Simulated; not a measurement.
**What a change does: single-point calculation on Ta$_{2}$N**

System: Ta$_{2}$N (P-3m1, 3 atoms in the cell).
Method of the first run: DFT LDA, scalar-relativistic, plane waves, PAW, PAW set soft_1, no spin polarisation.

The structure derives from a Materials Project entry. Text and figures count atoms from 1; the logs count them from 0 in places.

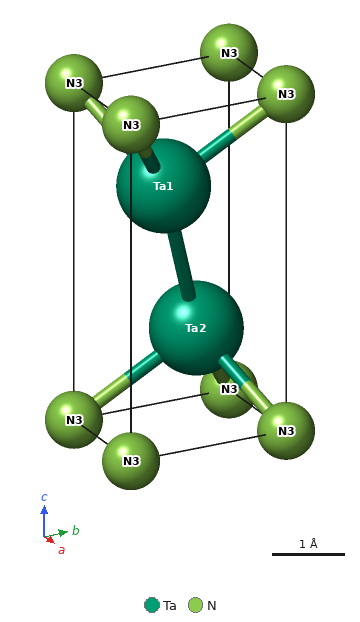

The structure as given in the input (ball-and-stick view of the cell of the calculation, seen slightly off an axis; atoms are numbered from 1 in the order of the input). An atom can appear more than once, as a periodic image. Near neighbours in the periodic cell (some may lie outside the picture): Ta has 3 N at 2.14 Å and 12 Ta at 2.95 to 3.06 Å; N has 6 Ta at 2.14 Å.

## The input, the first run
```yaml
crystal:
  lattice:
    - [3.0618406011, 0.0, 0.0]
    - [-1.5309203006, 2.6516317429, 0.0]
    - [0.0, 0.0, 4.787162675]
  atoms:
    - { symbol: Ta, position: [0.6666666667, 0.3333333333, 0.7466885012] }
    - { symbol: Ta, position: [0.3333333333, 0.6666666667, 0.2533114988] }
    - { symbol: "N", position: [0.0, 0.0, 0.0] }
basis:
  ecutwfc: 520.0
kpoints:
  mp_grid: { grid: [18, 18, 10] }
hamiltonian:
  xc: lda
  pseudopotentials: { kind: paw, paw: { folder: soft_1 } }
scf:
  occupations: { method: gaussian, width: 0.15 }
output:
  forces: true
  stress: true
  eigenvalues: true
```

Command:
```bash
dft run input.yaml --threads 2 --pin off --max-ram 4096MiB --backend cpu --events-out ev --progress --plain --runs-dir out
```

Hardware: 2 threads of Arm Neoverse N1, 98 GiB of memory available, shared host.

## Output, shortened to warnings, some set-up lines, iterations and results (the first run)
```
Warning: [file] the record states the generating functional pbe (its physics header spells it `PBE`), which answers neither for hamiltonian.xc's functional nor for the lda family's — results may be inconsistent (PPs are generated against a specific XC)
Warning: [file] the record states the generating functional pbe (its physics header spells it `PBE`), which answers neither for hamiltonian.xc's functional nor for the lda family's — results may be inconsistent (PPs are generated against a specific XC)
Basis set: ecut = 520 eV, 1085 PW (Γ)
Symmetry: 12 space group operations
k-points: 330 of 3240
Initial density: superposition of atomic densities (chi_scale 0.1, normalization cell, long waves kept (reshape's long-wave potential 0.05 eV rms))
[...]
SCF iter   1: F=—  HF=-19744.335315 eV  |F-HF|=—  |Δ(HF+E_count)|=         —  Δρ=5.47e-2  dr2=3.21e0  ethr=3.10e-3  ⟨swp⟩=4.9  Hψ=25530  notcnv=0
SCF iter   2: F=—  HF=-19743.877525 eV  |F-HF|=—  |Δ(HF+E_count)|=   4.58e-1  Δρ=3.25e-2  dr2=1.26e0  ethr=3.10e-3  ⟨swp⟩=2.0  Hψ=10733  notcnv=0  defer=81
SCF iter   3: F=—  HF=-19743.551970 eV  |F-HF|=—  |Δ(HF+E_count)|=   3.26e-1  Δρ=1.29e-2  dr2=1.35e-1  ethr=3.10e-3  ⟨swp⟩=2.1  Hψ=10228  notcnv=0  defer=81
SCF iter   4: F=—  HF=-19743.523345 eV  |F-HF|=—  |Δ(HF+E_count)|=   2.86e-2  Δρ=3.09e-3  dr2=3.45e-3  ethr=4.34e-4  ⟨swp⟩=1.5  Hψ=9597  notcnv=0  defer=78
SCF iter   5: F=—  HF=-19743.522272 eV  |F-HF|=—  |Δ(HF+E_count)|=   1.07e-3  Δρ=3.90e-4  dr2=5.12e-5  ethr=1.11e-5  ⟨swp⟩=2.0  Hψ=8696  notcnv=0  defer=78
SCF iter   6: F=—  HF=-19743.522259 eV  |F-HF|=—  |Δ(HF+E_count)|=   1.29e-5  Δρ=9.85e-5  dr2=4.16e-6  ethr=1.65e-7  ⟨swp⟩=2.5  Hψ=9230  notcnv=0  defer=78
SCF iter   7: F=—  HF=-19743.522258 eV  |F-HF|=—  |Δ(HF+E_count)|=   1.12e-6  Δρ=1.83e-5  dr2=1.54e-7  ethr=1.34e-8  ⟨swp⟩=2.1  Hψ=7887  notcnv=0  defer=78
SCF iter   8: F=-19743.522258 eV  HF=-19743.522258 eV  |F-HF|=1.40e-9  |Δ(HF+E_count)|=   4.65e-8  Δρ=3.06e-6  dr2=2.82e-9  ethr=3.23e-10  ⟨swp⟩=6.3  Hψ=27511  notcnv=0
SCF 1 converged in 8 iterations: F = -19743.522258 eV  dr2 = 2.82e-9
SCF converged after 8 iterations
Free energy (F): -19743.522258 eV
Harris-Foulkes:  -19743.522258 eV  (|F-HF|=1.40e-9)
Internal energy: -19743.508994 eV  (E = F + TS)
E sigma→0 (E₀):  -19743.515626 eV
Entropy (-TS):   -0.013264 eV (-4.421 meV/atom)
Fermi energy:    20.148678 eV
--- Per-component energies (eV) ---
  E_band       = -161.590900
  E_kinetic    = 920.087625
  E_local      = -1191.667799  (includes V_loc(G=0)·N_el)
  E_nonlocal   = 24.641156
  E_hartree    = 433.995359
  E_xc         = -698.080643
  E_vxc        = -545.910480  (∫ρ·V_xc dr)
  E_paw        = -16234.658753  (= ΣΔE_a)
  E_vpaw       = -236.732515  (= ΣTr[D̂ρ^β])
  E_aug_tail   = 0.000037  (compensation charges beyond the density's cutoff)
  E_ewald      = -2998.424014
  E_core_change = 0.598038  (= ΣΔE_core)
  E_smearing   = -0.013264  (= −TS)
  E_closure    = -0.000000  (closes the sum)
  Σ components = -19743.522258   (vs F -19743.522258, Δ=0.00e0)
--- Forces (eV/Å), atoms counted from 1 ---
  atom   1  Ta    -0.00000000     0.00000000    -0.01616421
  atom   2  Ta     0.00000000     0.00000000     0.01616421
  atom   3  N     -0.00000000    -0.00000000    -0.00000000
  max |Σ_I F_I| component: 3.70e-17 eV/Å
--- Stress (GPa, compression-positive) ---
        0.040679       0.000000      -0.000000
        0.000000       0.040679       0.000000
       -0.000000       0.000000       0.049833
  P = ⅓ Tr σ = 0.0437 GPa (0.437 kbar)
```

The input of the second run differs as follows (lines with − go, lines with + come):
```diff
-  mp_grid: { grid: [18, 18, 10] }
+  mp_grid: { grid: [15, 15, 8] }
```

What does this change do to the results?

The free energy of the second run is 0.08 meV per atom higher, which measures how much it depends on this numerical setting. The number of SCF iterations is the same. The irreducible k-points go from 330 to 192. On the same kind of shared host the second run took about 0.61 times as long.

## Output, shortened to warnings, some set-up lines, iterations and results (the second run)
```
Warning: [file] the record states the generating functional pbe (its physics header spells it `PBE`), which answers neither for hamiltonian.xc's functional nor for the lda family's — results may be inconsistent (PPs are generated against a specific XC)
Warning: [file] the record states the generating functional pbe (its physics header spells it `PBE`), which answers neither for hamiltonian.xc's functional nor for the lda family's — results may be inconsistent (PPs are generated against a specific XC)
Basis set: ecut = 520 eV, 1085 PW (Γ)
Symmetry: 12 space group operations
k-points: 192 of 1800
Initial density: superposition of atomic densities (chi_scale 0.1, normalization cell, long waves kept (reshape's long-wave potential 0.05 eV rms))
[...]
SCF iter   1: F=—  HF=-19744.333785 eV  |F-HF|=—  |Δ(HF+E_count)|=         —  Δρ=5.47e-2  dr2=3.21e0  ethr=3.10e-3  ⟨swp⟩=4.8  Hψ=14905  notcnv=0
SCF iter   2: F=—  HF=-19743.876334 eV  |F-HF|=—  |Δ(HF+E_count)|=   4.57e-1  Δρ=3.25e-2  dr2=1.26e0  ethr=3.10e-3  ⟨swp⟩=2.0  Hψ=6230  notcnv=0  defer=48
SCF iter   3: F=—  HF=-19743.551945 eV  |F-HF|=—  |Δ(HF+E_count)|=   3.24e-1  Δρ=1.29e-2  dr2=1.36e-1  ethr=3.10e-3  ⟨swp⟩=2.1  Hψ=6020  notcnv=0  defer=48
SCF iter   4: F=—  HF=-19743.523106 eV  |F-HF|=—  |Δ(HF+E_count)|=   2.88e-2  Δρ=3.09e-3  dr2=3.49e-3  ethr=4.38e-4  ⟨swp⟩=1.5  Hψ=5602  notcnv=0  defer=46
SCF iter   5: F=—  HF=-19743.522024 eV  |F-HF|=—  |Δ(HF+E_count)|=   1.08e-3  Δρ=3.91e-4  dr2=4.99e-5  ethr=1.13e-5  ⟨swp⟩=2.0  Hψ=5077  notcnv=0  defer=46
SCF iter   6: F=—  HF=-19743.522013 eV  |F-HF|=—  |Δ(HF+E_count)|=   1.15e-5  Δρ=9.85e-5  dr2=4.20e-6  ethr=1.61e-7  ⟨swp⟩=2.5  Hψ=5326  notcnv=0  defer=46
SCF iter   7: F=—  HF=-19743.522011 eV  |F-HF|=—  |Δ(HF+E_count)|=   1.14e-6  Δρ=1.84e-5  dr2=1.54e-7  ethr=1.35e-8  ⟨swp⟩=2.1  Hψ=4532  notcnv=0  defer=46
SCF iter   8: F=-19743.522011 eV  HF=-19743.522011 eV  |F-HF|=1.31e-9  |Δ(HF+E_count)|=   4.64e-8  Δρ=2.96e-6  dr2=2.67e-9  ethr=3.23e-10  ⟨swp⟩=6.3  Hψ=15906  notcnv=0
SCF 1 converged in 8 iterations: F = -19743.522011 eV  dr2 = 2.67e-9
SCF converged after 8 iterations
Free energy (F): -19743.522011 eV
Harris-Foulkes:  -19743.522011 eV  (|F-HF|=1.31e-9)
Internal energy: -19743.509286 eV  (E = F + TS)
E sigma→0 (E₀):  -19743.515649 eV
Entropy (-TS):   -0.012726 eV (-4.242 meV/atom)
Fermi energy:    20.154749 eV
--- Per-component energies (eV) ---
  E_band       = -161.584107
  E_kinetic    = 920.090779
  E_local      = -1191.677486  (includes V_loc(G=0)·N_el)
  E_nonlocal   = 24.640650
  E_hartree    = 434.002471
  E_xc         = -698.081018
  E_vxc        = -545.910946  (∫ρ·V_xc dr)
  E_paw        = -16234.658743  (= ΣΔE_a)
  E_vpaw       = -236.732501  (= ΣTr[D̂ρ^β])
  E_aug_tail   = 0.000037  (compensation charges beyond the density's cutoff)
  E_ewald      = -2998.424014
  E_core_change = 0.598038  (= ΣΔE_core)
  E_smearing   = -0.012726  (= −TS)
  E_closure    = 0.000000  (closes the sum)
  Σ components = -19743.522011   (vs F -19743.522011, Δ=0.00e0)
--- Forces (eV/Å), atoms counted from 1 ---
  atom   1  Ta    -0.00000000     0.00000000    -0.00339597
  atom   2  Ta     0.00000000    -0.00000000     0.00339597
  atom   3  N     -0.00000000     0.00000000    -0.00000000
  max |Σ_I F_I| component: 3.70e-17 eV/Å
--- Stress (GPa, compression-positive) ---
        0.119132       0.000000      -0.000000
        0.000000       0.119132       0.000000
       -0.000000       0.000000      -0.123788
  P = ⅓ Tr σ = 0.0382 GPa (0.382 kbar)
```

## The two runs side by side

```tsv
quantity	the first run	the second run
outcome	converged	converged
free energy per atom (eV)	−6581.1741	−6581.1740
energy per atom, smearing taken to zero (eV)	−6581.1719	−6581.1719
gap on the mesh (eV)	0.00	0.00
pressure (GPa)	0.04	0.04
largest force (eV/Å)	0.016	0.003
SCF iterations	8	8
irreducible k-points	330	192
plane waves at Γ	1085	1085
wall time (shared host)	14 s	8.6 s
```

For both runs: Warnings: the PAW datasets were made with another functional. Spin–orbit coupling is left out, which matters for Ta. The cell holds an odd number of electrons but the run has no spin polarisation.
